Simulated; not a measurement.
**I: density, localisation and related maps**

Input file:

```
crystal:
  lattice:
    - [0.0, 2.3656004428, 3.9098401324]
    - [2.1922454667, 0.0, 3.9098401324]
    - [2.1922454667, 2.3656004428, 0.0]
  atoms:
    - { symbol: I, position: [0.0, 0.0, 0.0] }
hamiltonian:
  xc: pbe
  pseudopotentials: { kind: paw }
kpoints:
  mp_grid: { grid: [9, 9, 9] }
scf:
  occupations: { method: gaussian, width: 0.023 }
output:
  forces: true
  stress: true
  eigenvalues: true
  write_density: true
  write_potential: true
  elf: true
  volumetric_format: npy
```

Launched as:

```sh
dft run input.yaml --threads 2 --pin off --max-ram 5632MiB --backend cpu --events-out ev --progress --plain --runs-dir out
```

Below, planes, directions and counts refer to the conventional cell (a = 4.38 Å, b = 4.73 Å, c = 7.82 Å, α = 90.00°, β = 90.00°, γ = 90.00°).

Space group Fmmm; a cell that goes back to a database of computed crystals (as listed there, or changed since), not necessarily the ambient phase.

Method: Kohn-Sham DFT of a periodic cell, PBE, built-in PAW.

In a PAW calculation such maps are meaningful between the atoms, not at the nuclei.

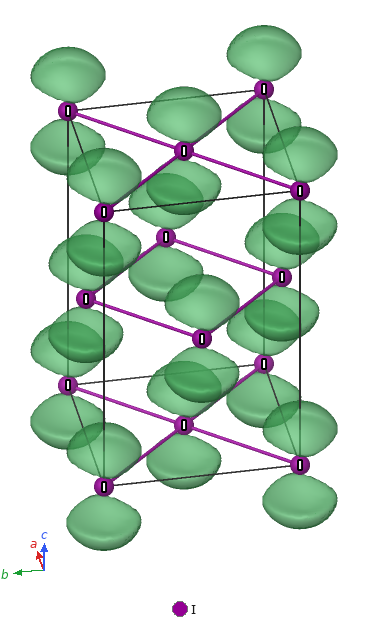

Figure 1. Isosurface of the electron localisation function at 0.75 (green), seen at an oblique angle. Core shells and regions of very low density are left out. Sticks mark near contacts.

**Describe the localisation domains.**

At this value the surface marks out eight lobes on I, pointing away from the bonds (lone pairs), counted in one cell of 4 atoms. Any copies at cell faces, edges or corners count once. Along the contacts the grid gives the following. I–I (3.23 Å): the ELF is about 0.35 at the midpoint.

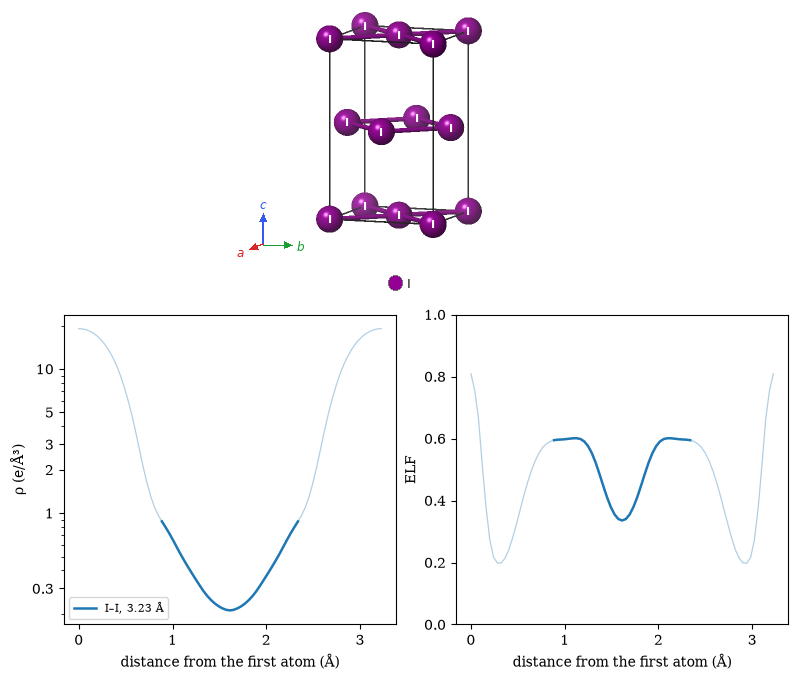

Figure 2. Valence electron density and ELF along straight lines between neighbouring atoms. Thin, pale parts lie inside the atomic spheres. The structure is drawn too.

**What can be read from the curves?**

I–I (3.23 Å): ρ at the midpoint is about 0.21 e/Å³; the ELF is about 0.35 at the midpoint.

Run time: the PBE single point behind this needed 3.1 s of wall time on 2 threads of Intel Xeon at 2.7 GHz, with a peak memory of 0.38 GiB. The host was shared, and the program was a development build.
